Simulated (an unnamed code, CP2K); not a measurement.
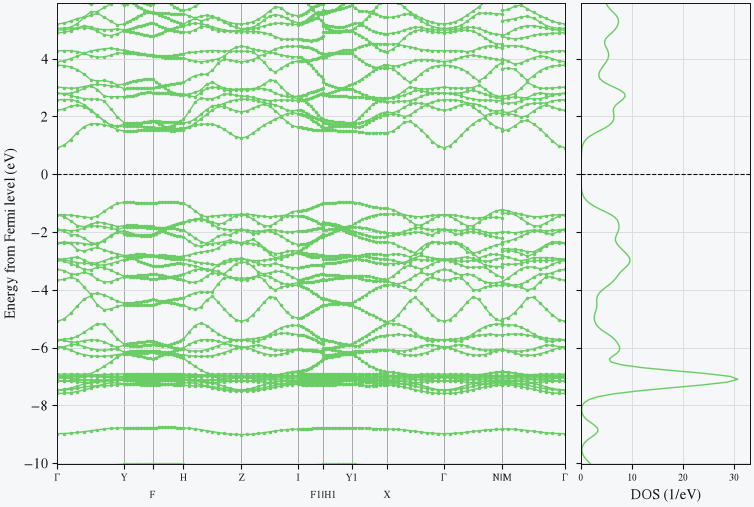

Band structure and density of states. Energies are counted from the Fermi level. The DOS curve is built from the levels of the k mesh with Gaussians 0.55 eV wide, which also blur the band edges; ripples of that width can come from the mesh.

Which system does the plot belong to?
A. corundum-type Fe$_{2}$O$_{3}$, space group R-3c (No. 167), 10 atoms in the primitive cell (a = 5.038 Å, c = 13.772 Å (hexagonal axes)); r2SCAN
B. HfN, space group P6/mmm (No. 191), 2 atoms in the cell (a = 3.433 Å, c = 3.970 Å (hexagonal axes)); PBEsol
C. ZnPS$_{3}$, space group C2/m, 10 atoms in the primitive cell (a = 6.01 Å, b = 6.01 Å, c = 7.49 Å, α = 97.61°, β = 97.61°, γ = 120.00°); PBEsol

C. The bands leave a gap. The gap along this path is 1.87 eV and indirect, from the valence-band top between F and H to the conduction-band bottom at Γ; the smallest direct gap is 2.31 eV, at Γ. At Y the top valence band lies only 0.02 eV lower. The top valence band spans 0.6 eV and the lowest conduction band 1.1 eV. The direct gaps are 2.64 eV at Z, 2.46 eV at Y and 2.89 eV at I.

Computed with the unnamed code: PBEsol, unnamed-code PAW, no spin polarisation, no spin-orbit coupling, 5×5×4 k mesh, 420 eV cutoff, Fermi-Dirac smearing of 0.05 eV.

The PAW data sets were made with another functional. LDA, GGA and most meta-GGA functionals understate gaps. The cell is a database's computed one. In reduced coordinates of the cell that was run, Y is (−0.333, −0.333, 0.055), F is (−0.372, −0.372, 0.415), H is (−0.295, −0.295, 0.695), Z is (0, 0, 0.5), I is (−0.5, 0.5, 0.5), F1 is (−0.628, 0.372, 0.585), H1 is (−0.705, 0.295, 0.305), Y1 is (−0.667, 0.333, −0.055), X is (−0.5, 0.5, 0), N is (−0.5, 0, 0) and M is (−0.5, 0, 0.5).

Wall times: PBEsol band structure in the unnamed code (2 runs, 2 to 10 atoms), 2.8 to 22 s each on 2 to 4 threads. They ran on Arm Neoverse V1 or Arm Neoverse V2. The hosts were shared, and the unnamed code was a development build.
